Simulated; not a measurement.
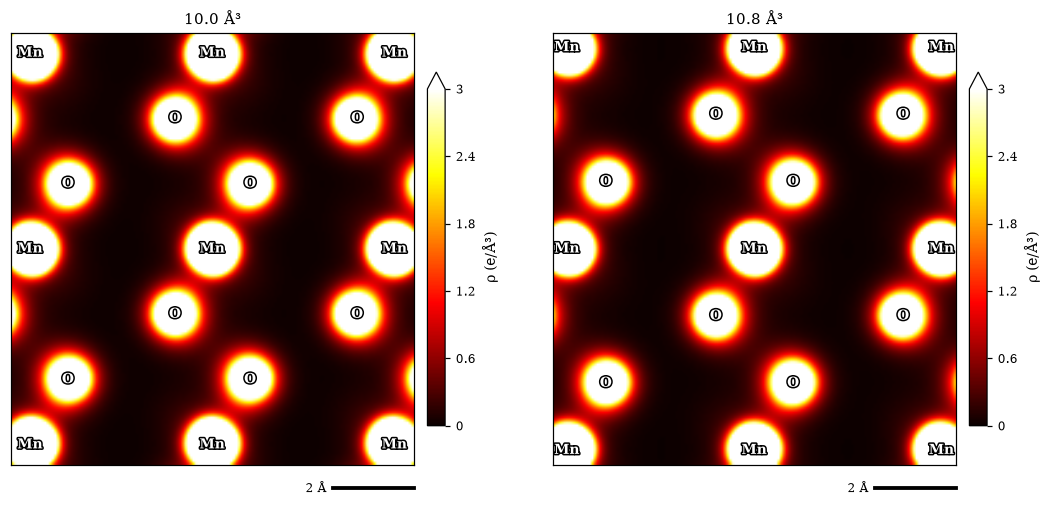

MnO$_{2}$. The valence pseudo-density of cells scaled evenly to different volumes (given per atom above each panel), on the (110) plane of each (indices in the axes of the cell below), at one length scale and on one colour scale.

A structure from a database of computed crystals, not necessarily the ambient phase; Hubbard U of 3.9 eV on Mn d only; spin-polarised.

All numbers below come from DFT PBE+U, scalar-relativistic, plane waves, PAW.

The density is the valence pseudo-density of a PAW calculation; it isn't the true density close to the nuclei.

The largest cell:

```
CELL_PARAMETERS angstrom
2.85658 0.00000 0.00000
-1.42829 2.47387 0.00000
0.00000 0.00000 9.20275
ATOMIC_POSITIONS crystal
Mn 0.00000 0.00000 0.25000
O 0.66667 0.33333 0.14685
O 0.33333 0.66667 0.35315
Mn 0.00000 0.00000 0.75000
O 0.66667 0.33333 0.64685
O 0.33333 0.66667 0.85315
```

| volume (Å³/atom) | Mn–O contact in the plane (Å) | ρ at its midpoint (e/Å³) | pressure (GPa) | gap on the mesh (eV) | largest moment (μB) | 
| --- | --- | --- | --- | --- | --- |
| 9.97 | 1.851 | 0.916 | 30.7 | 2.61 | 2.60 | 
| 10.41 | 1.877 | ? | ? | ? | ? | 
| 10.84 | 1.903 | 0.809 | 10.0 | 2.25 | 2.75 | 

Estimate the missing row, and compare with the calculation.

Answer. Over the known rows ln ρ falls by 2.39 per Å of Mn–O distance (the line through the two), which gives 0.861 e/Å³ at 1.877 Å; the calculation gives 0.860 e/Å³. For the pressure, a straight line in volume between the neighbouring rows gives 20.2 GPa; the calculation gives 19.2, lower because pressure rises ever faster on compression. For the gap on the mesh, a straight line in volume between the neighbouring rows gives 2.43 eV; the calculation gives 2.43. For the largest moment, a straight line in volume between the neighbouring rows gives 2.68 μB; the calculation gives 2.67.

Timing: 3 timed runs behind this (PBE+U single point; inputs of 6 atoms) took 19 to 20 s of wall time each, on one thread of Arm Neoverse V1. Launch command: `dft run input.yaml --threads 1 --pin off --max-ram 2560MiB --backend cpu --events-out ev --progress --plain --runs-dir out`. The hosts were shared, and the program was a development build.
